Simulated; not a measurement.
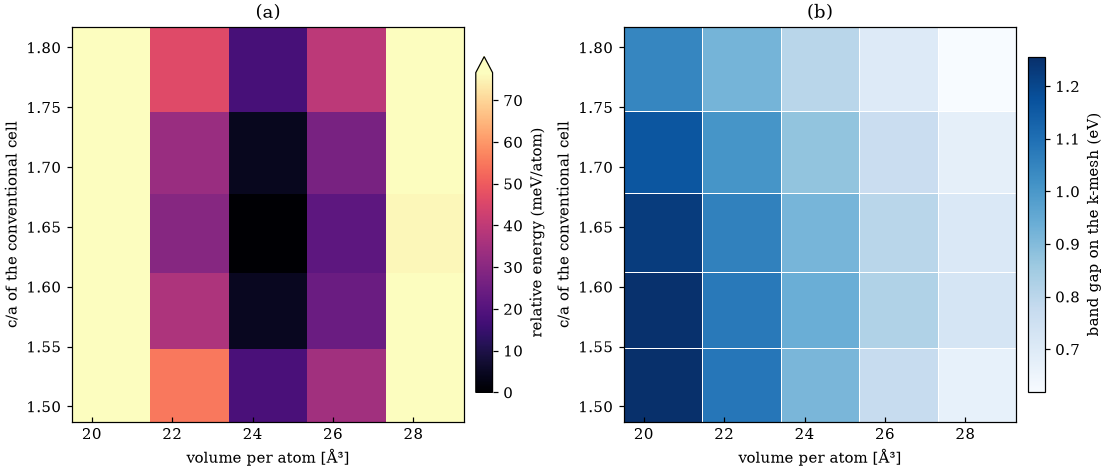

BaAg₂S₂ (P-3m1, No. 164; 5 atoms in the cell). The energy is mapped over volume and the cell's shape. First axis: volume per atom. Second axis: c/a of the conventional cell. Nothing is relaxed (fractional coordinates fixed). The grid has 5 × 5 points. Points are written as (first, second). All energies are given in meV/atom relative to the lowest grid point. Theory: DFT PBE, scalar-relativistic, plane waves, PAW. Settings: cutoff 420 eV, k-mesh 9×9×4 in the order of the run's cell vectors, gaussian smearing 0.05 eV, no spin polarisation.

Panel (a) is the energy; panel (b) is the computed band gap on the k-mesh, in eV.

Drawn: one coloured cell a grid point, one colour for all values above the top of the scale.

> How does the band gap on the k-mesh vary over the map, and what is it at the lowest grid point?

It runs from 0.62 eV at (28.28 Å³, 1.782) to 1.26 eV at (20.48 Å³, 1.518). At the lowest grid point, (24.38 Å³, 1.645), it is 0.92 eV.

Cost: the run behind this (5 atoms in its input) needed 4.7 min (wall time) on one thread of Arm Neoverse V1. Launch command: `dft run input.yaml --threads 1 --pin off --max-ram 2048MiB --backend cpu --events-out ev --progress --plain --runs-dir out`. The host was shared, so the time is rough. The program was a development build.
